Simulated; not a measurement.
Start from this file.

```yaml
crystal:
  lattice:
    - [6.37136, 0.00000, 0.00000]
    - [-3.18568, 5.51776, 0.00000]
    - [0.00000, 0.00000, 3.28718]
  atoms:
    - { symbol: La, position: [0.33333, 0.66667, 0.50000] }
    - { symbol: La, position: [0.66667, 0.33333, 0.50000] }
    - { symbol: O, position: [0.50000, 0.50000, 0.00000] }
    - { symbol: O, position: [0.50000, 0.00000, 0.00000] }
    - { symbol: O, position: [0.00000, 0.50000, 0.00000] }
```

Q: Before looking at a picture, describe the arrangement of atoms.

A: The compound is La$_{2}$O$_{3}$. It is primitive hexagonal, space group P6/mmm (No. 191). It has 5 atoms to the cell (2 La, 3 O). The coordination shell of La holds six O in a trigonal prismatic arrangement at 2.47 Å. O is linked to four La in a distorted square planar arrangement at 2.47 Å. The bonds build a three-dimensional framework.

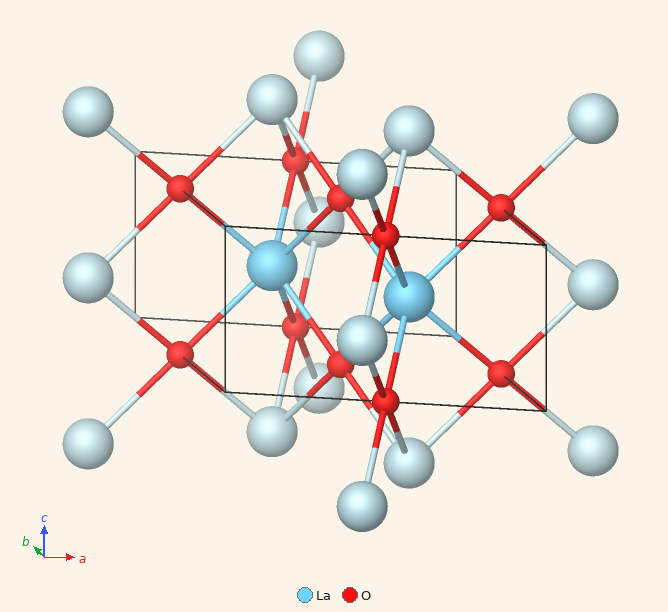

A ball-and-stick rendering, viewed slightly off an axis. One conventional unit cell is framed, with atoms on its boundary repeated. Bonded atoms from the next cells complete the picture, in fainter colours.

Starting structure: a structure as deposited in the Crystallography Open Database. What is shown is the relaxed result from the program, DFT, PBE, plane waves, PAW.

Time and hardware: the PBE relaxation behind this (5 atoms in its input) took 11 min on one thread of AMD EPYC 7R13 (Zen 3). The command was `dft run input.yaml --threads 1 --pin off --max-ram 29491MiB --backend cpu --events-out ev --progress --plain --runs-dir out`. The host was shared with other jobs. The program was a development build.
